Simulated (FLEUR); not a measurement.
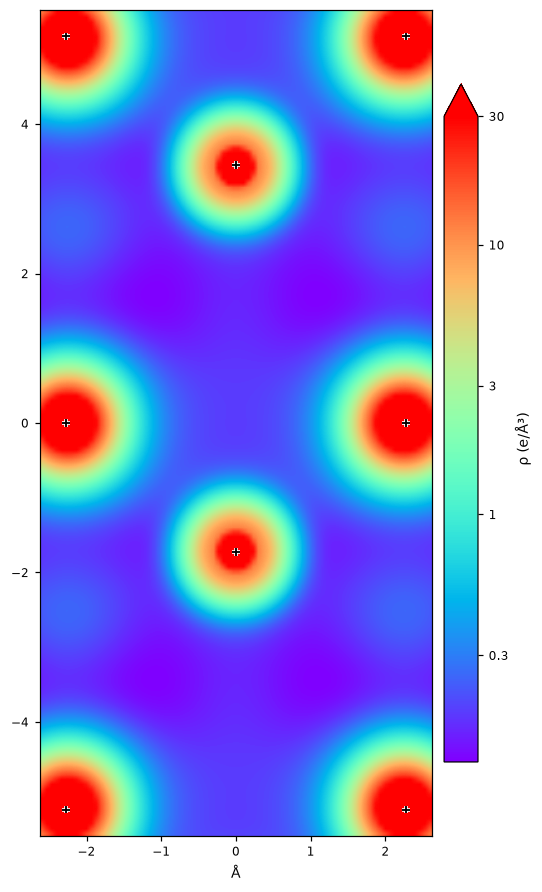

The electron density on a plane through atoms (crosses mark nuclei in the plane).

Level of theory: Kohn-Sham DFT of a periodic cell, TPSS, all-electron in FLEUR.

Candidates:
A. Si, a = 3.25 Å, b = 3.25 Å, c = 2.64 Å, α = 90.00°, β = 90.00°, γ = 90.00°. Space group I4/mmm; a structure from a database of computed crystals, not necessarily the ambient phase.
B. TiAu, a = 2.99 Å, b = 2.99 Å, c = 4.55 Å, α = 90.00°, β = 90.00°, γ = 120.00°. Space group P-6m2; a structure from a database of computed crystals, not necessarily the ambient phase.

Q: Which system is this?

A: Candidate B: TiAu on the (110) plane of the conventional cell, which holds Au and Ti. Ti–Au (2.86 Å): ρ is about 0.26 e/Å³ halfway, with its minimum of 0.23 e/Å³ about 1.2 Å from Ti.

Wall times: TPSS band structure, 21 s on one thread of Arm Neoverse V2; TPSS single point (2 atoms), 1.8 min on one thread of Arm Neoverse V1. The times give a sense of scale, and aren't a controlled comparison. The hosts were shared with other jobs.
